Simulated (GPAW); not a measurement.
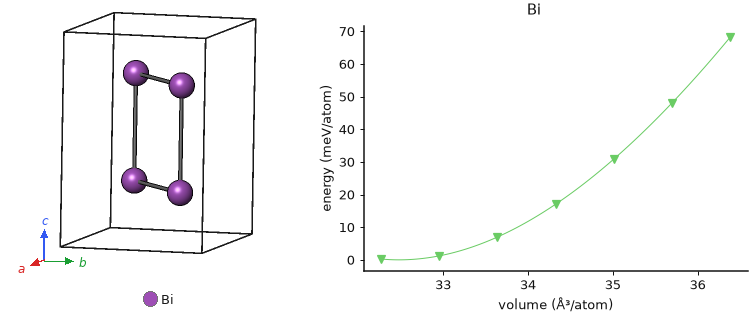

Plotted: energy against volume for Bi, space group P2_1/m (No. 11). The conventional cell is drawn beside the plot.

Cell as given: a = 4.658 Å, b = 4.526 Å, c = 6.521 Å, α = 90.00°, β = 93.04°, γ = 90.00°; 4 atoms.

Calculation (GPAW 26.7.0): PAW DFT in plane waves, on a grid or in atomic orbitals, no spin polarisation; energies at scaled volumes of the given cell, shape and fractions fixed, counted from the fit's minimum, third-order Birch-Murnaghan fit. Level: LDA.

| setting | value |
| --- | --- |
| k mesh | 4×4×3 |
| occupations | Fermi–Dirac |
| smearing width | 0.05 eV |
| potentials | GPAW PAW data sets (gpaw data 1.2.1) |
| wave cutoff | 600 eV |
| program settings | basis pw |

Tabulate the plotted points.

```tsv
volume (Å³/atom)	energy (meV/atom)
32.27	0.25
32.95	1.22
33.64	7.01
34.33	17.08
35.01	30.94
35.70	48.16
36.39	68.35
```

Keep in mind: coarse k mesh; spin-orbit coupling left out, heavy elements; the atomic fractions, and in a volume scan the shape, are frozen while scaling, which makes layered, chain and framework solids too stiff.

The LDA equation of state behind this (4 atoms in its input) took 20 min (wall time) on one thread of Arm Neoverse N1. The host was shared with other jobs, which can slow a run.
